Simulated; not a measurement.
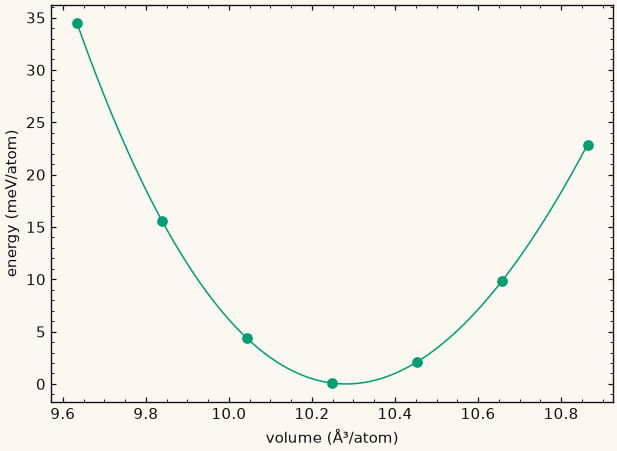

Plotted: energy against volume for ZrB₂, space group P6/mmm (No. 191).

The given structure:
```xyz
3
Lattice="3.1700 0.0000 0.0000 -1.5850 2.7453 0.0000 0.0000 0.0000 3.5330" Properties=species:S:1:pos:R:3 pbc="T T T"
Zr    0.0000    0.0000    0.0000
B     1.5850    0.9151    1.7665
B     0.0000    1.8302    1.7665
```

Computed with an electronic-structure code: plane-wave DFT, no spin polarisation; energies at scaled volumes of the given cell, shape and fractions fixed, counted from the fit's minimum, third-order Birch-Murnaghan fit. Level: r2SCAN.

```json
{"setting": "k mesh", "value": "10×10×8"}
{"setting": "occupations", "value": "Fermi–Dirac"}
{"setting": "smearing width", "value": "0.05 eV"}
{"setting": "potentials", "value": "built-in PAW"}
{"setting": "wave cutoff", "value": "500 eV"}
{"setting": "density cutoff", "value": "2000 eV"}
```

From this curve and the settings, what does the calculation give for the pressure at the same points?

The pressure falls from 17.99 GPa at volume 9.63 Å³/atom to −12.04 GPa at 10.86 Å³/atom, and changes sign near 10.28 Å³/atom.

```json
{"volume (Å³/atom)": "9.63", "pressure (GPa)": "17.99"}
{"volume (Å³/atom)": "9.84", "pressure (GPa)": "11.69"}
{"volume (Å³/atom)": "10.04", "pressure (GPa)": "5.98"}
{"volume (Å³/atom)": "10.25", "pressure (GPa)": "0.80"}
{"volume (Å³/atom)": "10.45", "pressure (GPa)": "-3.90"}
{"volume (Å³/atom)": "10.66", "pressure (GPa)": "-8.17"}
{"volume (Å³/atom)": "10.86", "pressure (GPa)": "-12.04"}
```

Note: shape and atomic fractions are frozen while scaling, which makes layered, chain and framework solids too stiff.

Run time: a run of the r2SCAN equation of state behind this (3 atoms in its input) took 27 s on one thread of Intel Xeon at 2.3 GHz. The host was shared with other jobs. The program was a development build.
